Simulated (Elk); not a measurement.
Given this structure:

```cif
data_structure
_symmetry_space_group_name_H-M 'P 1'
_symmetry_Int_Tables_number 1
_cell_length_a 4.0049
_cell_length_b 4.0049
_cell_length_c 9.8100
_cell_angle_alpha 90.000
_cell_angle_beta 90.000
_cell_angle_gamma 120.000
_cell_volume 136.26
loop_
_atom_site_label
_atom_site_type_symbol
_atom_site_fract_x
_atom_site_fract_y
_atom_site_fract_z
_atom_site_occupancy
Yb1 Yb 0.66667 0.33333 0.33333 1
S1 S 0.66667 0.33333 0.82620 1
Yb2 Yb 0.33333 0.66667 0.66667 1
S2 S 0.33333 0.66667 0.15953 1
Yb3 Yb 0.00000 0.00000 0.00000 1
S3 S 0.00000 0.00000 0.49286 1
```

### Say what kind of structure these coordinates give.

The structure is one of YbS. Space group R3m (No. 160), lattice rhombohedral (trigonal R). Counting shared atoms by their share gives 3 Yb, 3 S, or 6 atoms. The neighbours of Yb are six S in an octahedral arrangement at 2.79 to 2.87 Å. The neighbours of S are six Yb in an octahedral arrangement at 2.79 to 2.87 Å. The bonds build a three-dimensional framework.

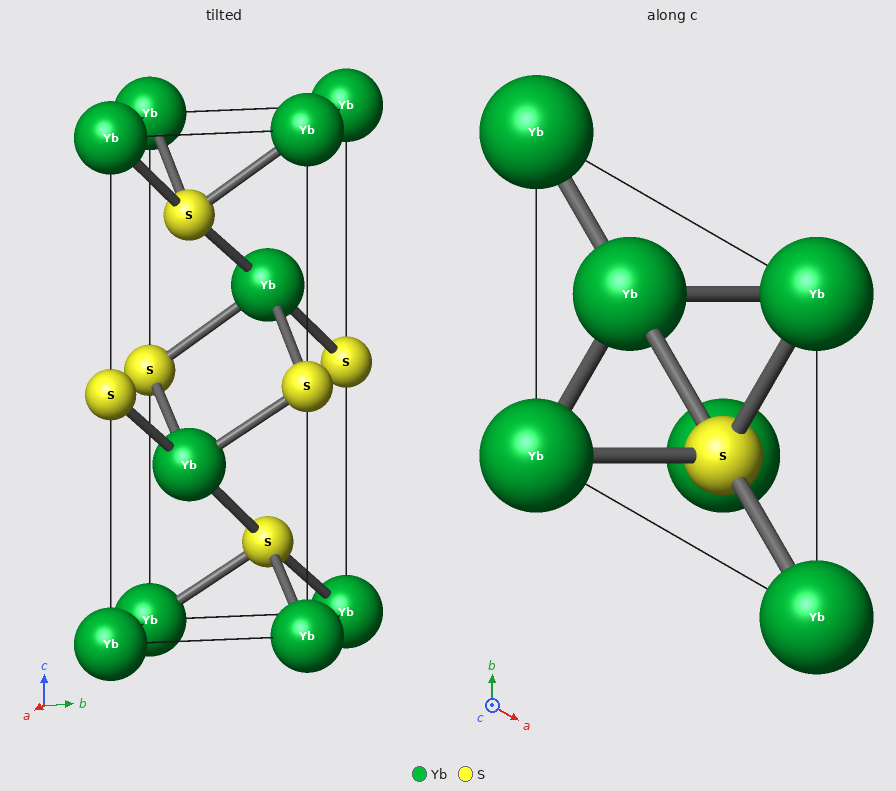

The crystal in a ball-and-stick representation, seen slightly off an axis and along the c axis. Thin lines show the conventional unit cell, with boundary atoms drawn in all their periodic places. Colours: ytterbium green, sulfur yellow.

Starting structure: a structure listed in the Materials Project. The cell was then strained or its atoms displaced on purpose. An electronic-structure calculation with Elk was run on it.

Cost: the Elk run behind this (2 atoms in its input) took 2.5 min (wall time) on one thread (processor not recorded).
